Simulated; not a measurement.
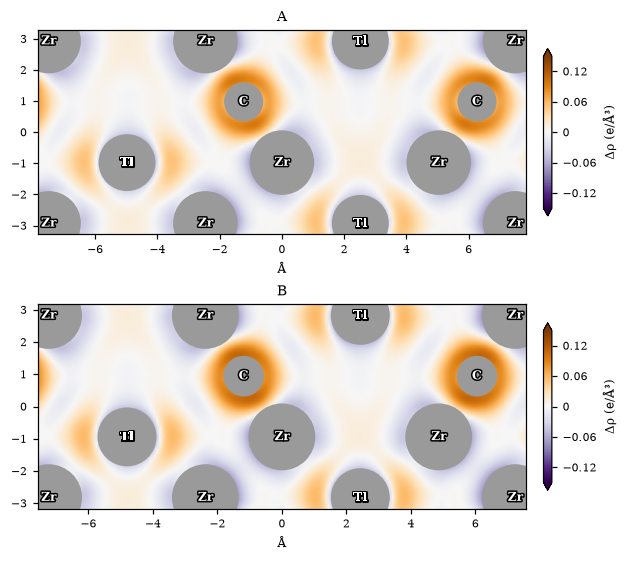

Zr2TlC: deformation density on the (110) plane of the conventional cell at two volumes, with the same fractional coordinates and one colour scale. Grey discs cover the cores. Panel B has 90 % of the volume of panel A.

Space group P6_3/mmc. The cell comes from a database of computed structures, not from a measurement.

Computed with an electronic-structure code, DFT PBE, scalar-relativistic, plane waves, PAW.

**What changes between the database cell and the scaled one?**

From A to B, Tl–Zr goes from 3.19 to 3.08 Å, and Δρ at its midpoint from +0.019 to +0.02 e/Å³. The pressure is 1 GPa in A and 19 GPa in B. Bader charges in A: Zr +1.51, Tl −0.89 and C −2.14 e; in B: Zr +1.50, Tl −0.89 and C −2.10 e. The rearranged charge is 0.22 e an atom in A and 0.22 e in B. The scaled cell isn't relaxed: forces reach 1.0 eV/Å.

Run times: 57 s (base cell) and 59 s (scaled cell), on 2 threads of Arm Neoverse N1, with other jobs on the host.
